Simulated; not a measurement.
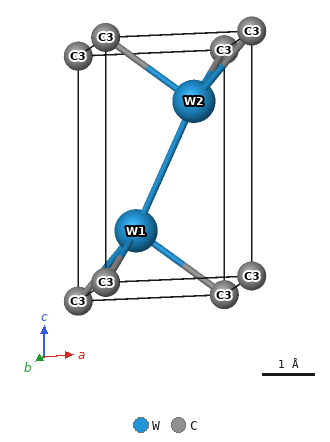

The structure of the first run (ball-and-stick view of the cell of the calculation, seen at an oblique angle; atoms are numbered from 1 in the order of the input). An atom can appear more than once, as a periodic image. Near neighbours in the periodic cell (some may lie outside the picture): W has 3 C at 2.12 Å and 12 W at 2.94 to 3.01 Å; C has 6 W at 2.12 Å.

**From W₂C to Ta₂C**

System: W₂C (3 atoms in the cell).
Method of the first run: DFT PBEsol, scalar-relativistic, plane waves, PAW, no spin polarisation.
System of the second run: Ta₂C (P-3m1, 3 atoms in the cell).

On the first run: The structure was made by swapping elements on the sites of another compound; it need not be a known phase. On the second run: The structure derives from an entry of the Crystallography Open Database. Text and figures count atoms from 1; the logs count them from 0 in places.

The input, the first run:
```yaml
crystal:
  lattice:
    - [3.014342102, 0.0, 0.0]
    - [-1.507171051, 2.610496836, 0.0]
    - [0.0, 0.0, 4.7923678426]
  atoms:
    - { symbol: W, position: [0.3333333333, 0.6666666667, 0.2528761939] }
    - { symbol: W, position: [0.6666666667, 0.3333333333, 0.7471238061] }
    - { symbol: C, position: [0.0, 0.0, 0.0] }
basis:
  ecutwfc: 420
kpoints:
  mp_grid: { grid: [18, 18, 10] }
hamiltonian:
  xc: pbesol
scf:
  occupations: { method: gaussian, width: 0.1 }
output:
  forces: true
  stress: true
  eigenvalues: true
relax:
  adjacent_minimum: "off"
  f_tol: 0.01
  max_steps: 60
  cell: { stress_tol: 0.1 }
```

Command:
```bash
dft run input.yaml --threads 2 --pin off --max-ram 5120MiB --backend cpu --events-out ev --progress --plain --runs-dir out
```

Hardware: 2 threads of Arm Neoverse V2, 24 GiB of memory available, shared host.

Output, shortened to warnings, some set-up lines, iterations and results (the first run):
```
Basis set: ecut = 420 eV, 725 PW (Γ), exchange–correlation on 48×48×72 points (8 copies of the dense FFT grid, shifted against one another)
Symmetry: 12 space group operations
k-points: 330 of 3240
Initial density: superposition of atomic densities (neutral atoms: chi_scale 0, normalization atom), corrected by the library's trained network
[...]
SCF iter   1: F=—  HF=-20759.842510 eV  |F-HF|=—  |Δ(HF+E_count)|=         —  Δρ=1.02e-2  dr2=3.70e-2  ethr=1.77e-3  ⟨swp⟩=5.3  Hψ=30614  notcnv=0
SCF iter   2: F=—  HF=-20759.835628 eV  |F-HF|=—  |Δ(HF+E_count)|=   6.88e-3  Δρ=4.77e-3  dr2=7.16e-3  ethr=1.16e-4  ⟨swp⟩=1.0  Hψ=9240  notcnv=0
SCF iter   3: F=—  HF=-20759.834021 eV  |F-HF|=—  |Δ(HF+E_count)|=   1.61e-3  Δρ=6.99e-4  dr2=1.20e-4  ethr=2.24e-5  ⟨swp⟩=2.0  Hψ=8592  notcnv=0
SCF iter   4: F=—  HF=-20759.834024 eV  |F-HF|=—  |Δ(HF+E_count)|=   2.73e-6  Δρ=1.13e-4  dr2=9.02e-6  ethr=3.77e-7  ⟨swp⟩=2.0  Hψ=8748  notcnv=0
SCF iter   5: F=—  HF=-20759.834021 eV  |F-HF|=—  |Δ(HF+E_count)|=   2.45e-6  Δρ=2.72e-5  dr2=2.24e-7  ethr=2.82e-8  ⟨swp⟩=2.0  Hψ=9087  notcnv=0
[... 47 lines ...]
SCF iter   4: F=—  HF=-20759.879598 eV  |F-HF|=—  |Δ(HF+E_count)|=   2.01e-9  Δρ=1.64e-6  dr2=1.01e-9  ethr=6.80e-11  ⟨swp⟩=2.0  Hψ=9356  notcnv=0
SCF iter   5: F=-20759.879598 eV  HF=-20759.879598 eV  |F-HF|=3.64e-12  |Δ(HF+E_count)|=  7.28e-11  Δρ=4.92e-7  dr2=2.13e-11  ethr=3.15e-12  ⟨swp⟩=2.1  Hψ=9731  notcnv=0
SCF iter   6: F=-20759.879598 eV  HF=-20759.879598 eV  |F-HF|=3.64e-12  |Δ(HF+E_count)|=  7.28e-12  Δρ=6.24e-8  dr2=4.99e-13  ethr=1.00e-12  ⟨swp⟩=2.6  Hψ=20280  notcnv=0
SCF 7 converged in 6 iterations: F = -20759.879598 eV  dr2 = 4.99e-13
relax step   7: F+E_penalty+E_count = -20759.87959767 eV  Δ(F+E_penalty+E_count) = +5.725e-4 eV  max|allowed force component| = 4.404e-4 eV/Å  Δτ_max = 0.0000 Å  P = -0.052 …
basis re-selected at this cell: Δ(F+E_penalty+E_count) = +5.725e-4 eV, ΔP = -0.018 GPa vs the last step (what re-selecting the basis moved, of the pressure what is left beyond the Pulay correction that the steps carried, after the strain that the cell walked since its last selection, with what the …
SCF converged after 6 iterations
Free energy (F): -20759.879598 eV
Harris-Foulkes:  -20759.879598 eV  (|F-HF|=3.64e-12)
Internal energy: -20759.872926 eV  (E = F + TS)
E sigma→0 (E₀):  -20759.876262 eV
Entropy (-TS):   -0.006671 eV (-2.224 meV/atom)
Fermi energy:    21.921569 eV
--- Per-component energies (eV) ---
  E_band       = -153.563882
  E_kinetic    = 994.452033
  E_local      = -1322.926088  (includes V_loc(G=0)·N_el)
  E_nonlocal   = 32.311388
  E_hartree    = 471.423296
  E_xc         = -580.068478
  E_vxc        = -539.085948  (∫ρ·V_xc dr)
  E_paw        = -16967.408756  (= ΣΔE_a)
  E_vpaw       = -261.161706  (= ΣTr[D̂ρ^β])
  E_aug_tail   = -0.000138  (compensation charges beyond the density's cutoff)
  E_ewald      = -3388.120868
  E_core_change = 0.464685  (= ΣΔE_core)
  E_smearing   = -0.006671  (= −TS)
  E_closure    = 0.000000  (closes the sum)
  Σ components = -20759.879598   (vs F -20759.879598, Δ=0.00e0)
--- Forces (eV/Å), atoms counted from 1 ---
  atom   1  W      0.00000000    -0.00000000     0.00044041
  atom   2  W     -0.00000000     0.00000000    -0.00044041
  atom   3  C     -0.00000000    -0.00000000     0.00000000
  max |Σ_I F_I| component: 5.55e-17 eV/Å
--- Stress (GPa, compression-positive) ---
       -0.037956       0.000000      -0.000000
        0.000000      -0.037956      -0.000000
        0.000000       0.000000      -0.080214
  P = ⅓ Tr σ = -0.0520 GPa (-0.520 kbar)
--- Relaxed structure (6 steps of the walk, 5 accepted, 1 SCFs on fresh bases) ---
  F+E_penalty+E_count = -20759.87959767 eV   max|allowed force component| = 4.404e-4 eV/Å   (the final SCF, on the basis selected at the relaxed cell)
  cell:  # Å, volume = 37.0286 Å³
    - [3.034023619356446, -1.8357813412723677e-33, -8.118362352129039e-18]
    - [-1.517011809678223, 2.6275415300446903, 4.059181176064516e-18]
[...]
```

The input of the second run differs as follows (lines with − go, lines with + come):
```diff
-    - [3.014342102, 0.0, 0.0]
-    - [-1.507171051, 2.610496836, 0.0]
-    - [0.0, 0.0, 4.7923678426]
+    - [3.1059007354, 0.0, 0.0]
+    - [-1.5529503677, 2.6897889385, 0.0]
+    - [0.0, 0.0, 4.9464]
-    - { symbol: W, position: [0.3333333333, 0.6666666667, 0.2528761939] }
-    - { symbol: W, position: [0.6666666667, 0.3333333333, 0.7471238061] }
+    - { symbol: Ta, position: [0.3333333333, 0.6666666667, 0.25201] }
+    - { symbol: Ta, position: [0.6666666667, 0.3333333333, 0.74799] }
-  mp_grid: { grid: [18, 18, 10] }
+  mp_grid: { grid: [18, 18, 8] }
-  f_tol: 0.01
-  max_steps: 60
-  cell: { stress_tol: 0.1 }
+  f_tol: 0.005
+  max_steps: 80
+  cell: { stress_tol: 0.05 }
```

What does this change do to the results?

The total energies belong to different systems, so their difference says nothing on which is more stable or more accurate. The volume per atom goes from 12.34 to 13.61 Å³. The SCF takes 33 iterations over all geometry steps against 43. The irreducible k-points go from 330 to 266.

Output, shortened to warnings, some set-up lines, iterations and results (the second run):
```
Basis set: ecut = 420 eV, 809 PW (Γ), exchange–correlation on 48×48×72 points (8 copies of the dense FFT grid, shifted against one another)
Symmetry: 12 space group operations
k-points: 266 of 2592
Initial density: superposition of atomic densities (neutral atoms: chi_scale 0, normalization atom), corrected by the library's trained network
[...]
SCF iter   1: F=—  HF=-19861.673776 eV  |F-HF|=—  |Δ(HF+E_count)|=         —  Δρ=5.49e-3  dr2=9.17e-3  ethr=1.77e-3  ⟨swp⟩=5.1  Hψ=23165  notcnv=0
SCF iter   2: F=—  HF=-19861.671980 eV  |F-HF|=—  |Δ(HF+E_count)|=   1.80e-3  Δρ=3.33e-3  dr2=3.58e-3  ethr=3.06e-5  ⟨swp⟩=1.1  Hψ=7226  notcnv=0
SCF iter   3: F=—  HF=-19861.671093 eV  |F-HF|=—  |Δ(HF+E_count)|=   8.86e-4  Δρ=3.82e-4  dr2=5.71e-5  ethr=1.19e-5  ⟨swp⟩=2.1  Hψ=5962  notcnv=0
SCF iter   4: F=—  HF=-19861.671077 eV  |F-HF|=—  |Δ(HF+E_count)|=   1.63e-5  Δρ=9.42e-5  dr2=4.44e-6  ethr=1.90e-7  ⟨swp⟩=2.3  Hψ=7545  notcnv=0
SCF iter   5: F=—  HF=-19861.671076 eV  |F-HF|=—  |Δ(HF+E_count)|=   1.01e-6  Δρ=2.90e-5  dr2=3.10e-7  ethr=1.48e-8  ⟨swp⟩=2.0  Hψ=6905  notcnv=0
[... 35 lines ...]
SCF iter   3: F=—  HF=-19861.676126 eV  |F-HF|=—  |Δ(HF+E_count)|=   2.02e-8  Δρ=3.12e-6  dr2=1.05e-9  ethr=8.09e-11  ⟨swp⟩=2.0  Hψ=6123  notcnv=0
SCF iter   4: F=—  HF=-19861.676126 eV  |F-HF|=—  |Δ(HF+E_count)|=  3.38e-10  Δρ=3.36e-7  dr2=1.11e-10  ethr=3.49e-12  ⟨swp⟩=2.9  Hψ=8609  notcnv=0
SCF iter   5: F=-19861.676126 eV  HF=-19861.676126 eV  |F-HF|=1.82e-11  |Δ(HF+E_count)|=  3.64e-11  Δρ=6.79e-8  dr2=2.40e-12  ethr=1.00e-12  ⟨swp⟩=6.2  Hψ=22354  notcnv=0
SCF 6 converged in 5 iterations: F = -19861.676126 eV  dr2 = 2.40e-12
relax step   6: F+E_penalty+E_count = -19861.67612604 eV  Δ(F+E_penalty+E_count) = +5.442e-4 eV  max|allowed force component| = 1.376e-3 eV/Å  Δτ_max = 0.0000 Å  P = -0.007 …
basis re-selected at this cell: Δ(F+E_penalty+E_count) = +5.442e-4 eV, ΔP = -0.018 GPa vs the last step (what re-selecting the basis moved, of the pressure what is left beyond the Pulay correction that the steps carried, after the strain that the cell walked since its last selection, with what the …
SCF converged after 5 iterations
Free energy (F): -19861.676126 eV
Harris-Foulkes:  -19861.676126 eV  (|F-HF|=1.82e-11)
Internal energy: -19861.672421 eV  (E = F + TS)
E sigma→0 (E₀):  -19861.674274 eV
Entropy (-TS):   -0.003705 eV (-1.235 meV/atom)
Fermi energy:    18.587258 eV
--- Per-component energies (eV) ---
  E_band       = -187.469035
  E_kinetic    = 822.502849
  E_local      = -1176.560677  (includes V_loc(G=0)·N_el)
  E_nonlocal   = 60.519747
  E_hartree    = 406.327036
  E_xc         = -483.405547
  E_vxc        = -469.158499  (∫ρ·V_xc dr)
  E_paw        = -16640.418833  (= ΣΔE_a)
  E_vpaw       = -237.426772  (= ΣTr[D̂ρ^β])
  E_aug_tail   = 0.000267  (compensation charges beyond the density's cutoff)
  E_ewald      = -2851.085657
  E_core_change = 0.448393  (= ΣΔE_core)
  E_smearing   = -0.003705  (= −TS)
  E_closure    = 0.000000  (closes the sum)
  Σ components = -19861.676126   (vs F -19861.676126, Δ=0.00e0)
--- Forces (eV/Å), atoms counted from 1 ---
  atom   1  Ta     0.00000000    -0.00000000     0.00137631
  atom   2  Ta     0.00000000     0.00000000    -0.00137631
  atom   3  C      0.00000000     0.00000000     0.00000000
  max |Σ_I F_I| component: 3.70e-17 eV/Å
--- Stress (GPa, compression-positive) ---
        0.003609       0.000000      -0.000000
        0.000000       0.003609       0.000000
       -0.000000       0.000000      -0.027947
  P = ⅓ Tr σ = -0.0069 GPa (-0.069 kbar)
--- Relaxed structure (5 steps of the walk, 4 accepted, 1 SCFs on fresh bases) ---
  F+E_penalty+E_count = -19861.67612604 eV   max|allowed force component| = 1.376e-3 eV/Å   (the final SCF, on the basis selected at the relaxed cell)
  cell:  # Å, volume = 40.8316 Å³
    - [3.0953006968084122, 4.622878977393297e-34, -1.9612880595639073e-18]
    - [-1.5476503484042061, 2.680609035787759, 9.806440297819546e-19]
    - [-3.1235110469678227e-18, -2.0206889929453614e-33, 4.92108029563095]
  atoms:
    - { symbol: Ta, position: [0.33333333333333337, 0.6666666666666667, 0.2528761938882281] }
[...]
```

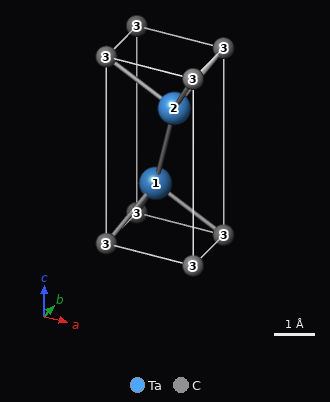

The input structure of the second run (ball-and-stick view of the cell of the calculation, seen slightly off an axis; atoms are numbered from 1 in the order of the input). An atom can appear more than once, as a periodic image.

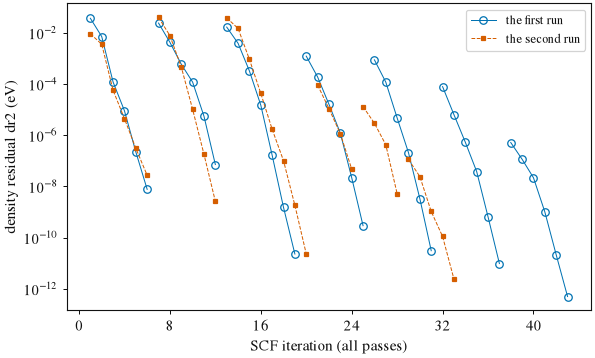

Convergence of the two runs: density residual dr2 against the SCF iteration. A break in a curve parts two SCF passes. The first run takes 43 iterations in all, and the second run takes 33.

The two runs side by side:

```csv
quantity,the first run,the second run
outcome,converged,converged
free energy per atom (eV),−6919.9599,−6620.5587
"energy per atom, smearing taken to zero (eV)",−6919.9588,−6620.5581
gap on the mesh (eV),0.00,0.00
pressure (GPa),−0.05,−0.01
volume per atom (Å³),12.34,13.61
largest force (eV/Å),0.000,0.001
SCF iterations,43,33
irreducible k-points,330,266
wall time (shared host),42 s,30 s
```

For the first run: Spin–orbit coupling is left out, which matters for W. For the second run: Spin–orbit coupling is left out, which matters for Ta.
